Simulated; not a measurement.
# Calculations on IrO$_{2}$

## 1. Relaxation

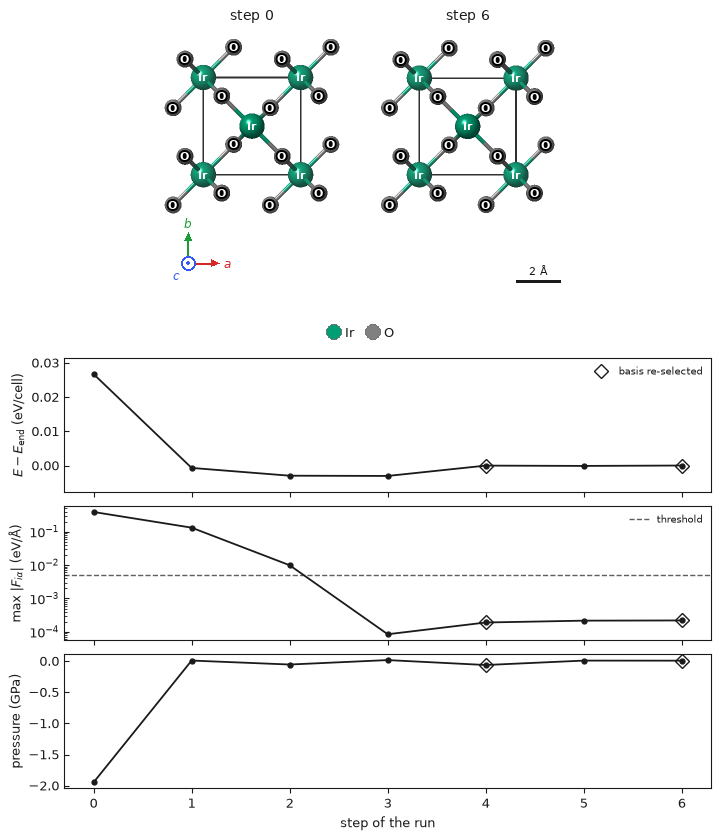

First and last geometry of a relaxation of solid IrO$_{2}$ (set up in P4_2/mnm), with the history of the run. Style: ball-and-stick. Shown: the cell of the calculation, along the c axis.

These are results of DFT PBEsol, scalar-relativistic, plane waves, PAW; settings changed, not measurements.

Input
```yaml
crystal:
  lattice:
    - [4.499, 0.0, 0.0]
    - [0.0, 4.499, 0.0]
    - [0.0, 0.0, 3.146]
  atoms:
    - { symbol: Ir, position: [0.0, 0.0, 0.0] }
    - { symbol: Ir, position: [0.5, 0.5, 0.5] }
    - { symbol: O, position: [0.311, 0.311, 0.0] }
    - { symbol: O, position: [0.189, 0.811, 0.5] }
    - { symbol: O, position: [0.689, 0.689, 0.0] }
    - { symbol: O, position: [0.811, 0.189, 0.5] }
basis:
  ecutwfc: 420
kpoints:
  mp_grid: { grid: [8, 8, 12] }
hamiltonian:
  xc: pbesol
scf:
  occupations: { method: gaussian, width: 0.1 }
output:
  forces: true
  eigenvalues: true
  stress: true
relax:
  adjacent_minimum: "off"
  f_tol: 0.005
  max_steps: 80
  cell: { stress_tol: 0.05 }
accuracy: high
```

Launched with:
```bash
dft run input.yaml --threads 2 --pin off --max-ram 5120MiB --backend cpu --events-out ev --progress --plain --runs-dir out
```

### Did the run converge, and what did it change?

It converged. The largest moves relative to the cell, 0.014 Å, are those of O3, O4, O5 and O6. O5 goes along [1 1 0]. Ir stays in place. The volume changes by −1.0 %, with a = b 4.499 → 4.471 Å (−0.6 %), c 3.146 → 3.154 Å (+0.2 %). Some distances before and after: Ir1–O3 1.979 → 1.953 Å, Ir1–O4 1.980 → 1.987 Å. The space group stays P4_2/mnm (No. 136). After 4 accepted moves (6 points after the start) the energy has fallen by 26.7 meV per cell of the calculation. The largest force component goes from 0.39 to 0.00022 eV/Å. Pressure: −1.95 GPa at the start and 0.01 GPa at the end. The SCF was repeated twice at an unchanged geometry on a basis and grid sized afresh for the cell, which shifted the energy by 3.0 meV per cell of the calculation at most. The run took 41 s on 2 threads of Arm Neoverse V1 (shared host), peak memory 0.47 GiB.

## 2. Relaxation

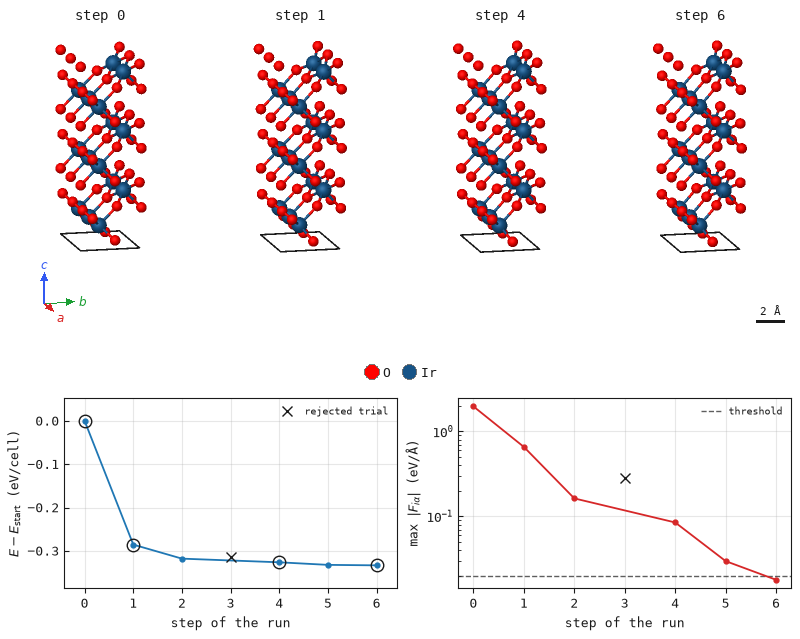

Frames of a relaxation of a slab of composition IrO₂ (cut from the P4_2/mnm phase), marked on the history of the run. A ball-and-stick model of the 2 × 1 repeat of the cell, outlined in the plane, without the vacuum (origin shifted), seen slightly off an axis.

Case: (1 0 0) slab, atoms relaxed. The slab is the (1 0 0) face of IrO2.

These are results of DFT PBEsol, scalar-relativistic, plane waves, PAW, not measurements.

Input file:
```yaml
crystal:
  lattice:
    - [3.1535737068, 0.0, 0.0]
    - [0.0, 4.4714886299, 0.0]
    - [0.0, 0.0, 27.8887801791]
  atoms:
    - { symbol: O, position: [0.5, 0.1912180423, 0.268925351] }
    - { symbol: Ir, position: [0.0, 0.0, 0.2995838917] }
    - { symbol: O, position: [0.5, 0.8087819577, 0.3302424324] }
    - { symbol: O, position: [0.0, 0.3087819577, 0.3490917944] }
    - { symbol: Ir, position: [0.5, 0.5, 0.379750335] }
    - { symbol: O, position: [0.0, 0.6912180423, 0.4104088757] }
    - { symbol: O, position: [0.5, 0.1912180423, 0.4292582377] }
    - { symbol: Ir, position: [0.0, 0.0, 0.4599167783] }
    - { symbol: O, position: [0.5, 0.8087819577, 0.490575319] }
    - { symbol: O, position: [0.0, 0.3087819577, 0.509424681] }
    - { symbol: Ir, position: [0.5, 0.5, 0.5400832217] }
    - { symbol: O, position: [0.0, 0.6912180423, 0.5707417623] }
    - { symbol: O, position: [0.5, 0.1912180423, 0.5895911243] }
    - { symbol: Ir, position: [0.0, 0.0, 0.620249665] }
    - { symbol: O, position: [0.5, 0.8087819577, 0.6509082056] }
    - { symbol: O, position: [0.0, 0.3087819577, 0.6697575676] }
    - { symbol: Ir, position: [0.5, 0.5, 0.7004161083] }
    - { symbol: O, position: [0.0, 0.6912180423, 0.731074649] }
basis:
  ecutwfc: 420
kpoints:
  mp_grid: { grid: [11, 8, 1] }
hamiltonian:
  xc: pbesol
scf:
  occupations: { method: gaussian, width: 0.1 }
output:
  forces: true
  eigenvalues: true
  write_density: true
  write_potential: true
  elf: true
  volumetric_format: npy
relax:
  adjacent_minimum: "off"
  f_tol: 0.02
  max_steps: 60
efield:
  axis: 3
  dipole_correction: true
  ramp_width: 0.04
```

Command:
```bash
dft run input.yaml --threads 2 --pin off --max-ram 5120MiB --backend cpu --events-out ev --progress --plain --runs-dir out
```

What happens along the run?

Answer. The largest moves relative to the layer's centre, 0.21 Å, are those of O1 and O18. O1 goes at 60° to the normal (−c side). By element the largest moves are O 0.21 Å, Ir 0.05 Å. The cell stays as it was. Near-neighbour distances that change, for instance: Ir17–O18 1.987 → 1.938 Å, Ir2–O3 1.987 → 2.009 Å, Ir14–O16 1.953 → 1.937 Å, Ir5–O7 1.953 → 1.965 Å. Among the angles between lasting bonds that change: O1–Ir2–O3 180.0° → 170.0°, O1–Ir2–O4 90.0° → 98.6°, Ir2–O1–Ir2 105.0° → 108.9°. Over 5 accepted moves (6 points after the start) the energy falls by 0.333 eV per cell of the calculation. Largest force component: 2 eV/Å at the start, 0.018 eV/Å at the end. The line search rejected the trial step at point 3 of the run, counted from 0. Cost: 13 min on 2 threads of Arm Neoverse V1, on a shared host, peak memory 1.4 GiB. From step 0 to 1: O atoms move most (0.15 Å), energy −0.286 eV per cell of the calculation. From step 1 to 4: O atoms move most (0.06 Å), energy −40.8 meV per cell of the calculation. From step 4 to 6: O atoms move most (0.05 Å), energy −7.0 meV per cell of the calculation.

```csv
step,"E − E(0), meV/atom","largest force component, eV/Å",note
0,0.00,1.9727,
1,-15.87,0.6576,
2,-17.67,0.1627,
3,-17.51,0.2834,rejected
4,-18.14,0.0847,
5,-18.47,0.0297,
6,-18.53,0.0179,
```

## 3. A change

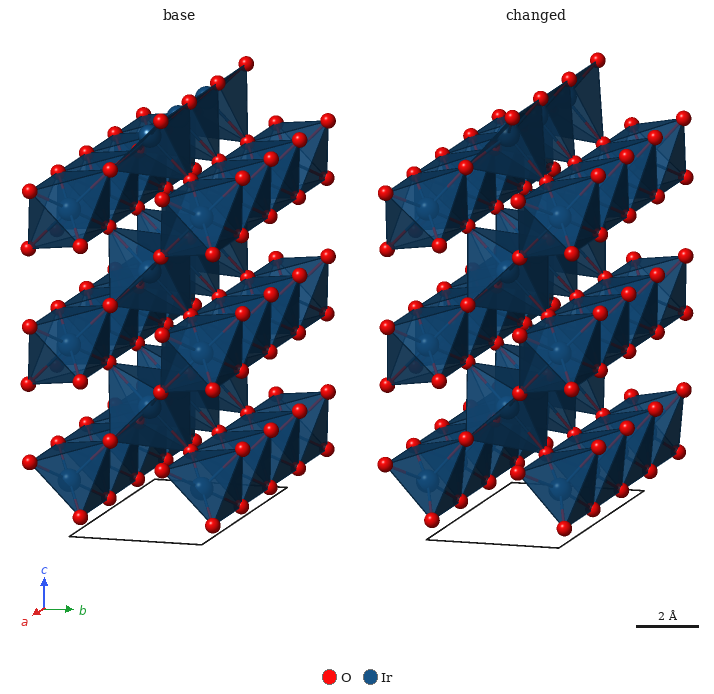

Left: a (1 0 0) slab of IrO2 as cut from the relaxed bulk. Right: the same structure after one change, at the same scale. Style: polyhedral. Shown: the 3 × 1 repeat of the cell, outlined in the plane, without the vacuum, slightly off an axis.

The calculation used DFT PBEsol, scalar-relativistic, plane waves, PAW. (plane-wave cutoff 420 eV; occupations gaussian; smearing width 0.1 eV; no spin polarisation) The k-mesh is chosen for each cell (11×8×8, 11×8×1).

The atoms of the slab are relaxed at the bulk's in-plane cell.

What does the change do?

The surface energy (mean of the two faces) falls from 2.45 to 2.26 J/m². The top spacing, between the O and Ir planes, goes from 0.86 to 0.94 Å (+9.6 %), the bottom one (O to Ir) from 0.86 to 0.94 Å (+9.6 %). The lattice vectors keep their values. The largest moves relative to the layer's centre, 0.21 Å, are those of O atoms. By element the largest moves are O 0.21 Å, Ir 0.05 Å. Some distances before and after: Ir–O 1.987 → 1.938 to 2.009 Å, Ir–O 1.953 → 1.937 to 1.965 Å.
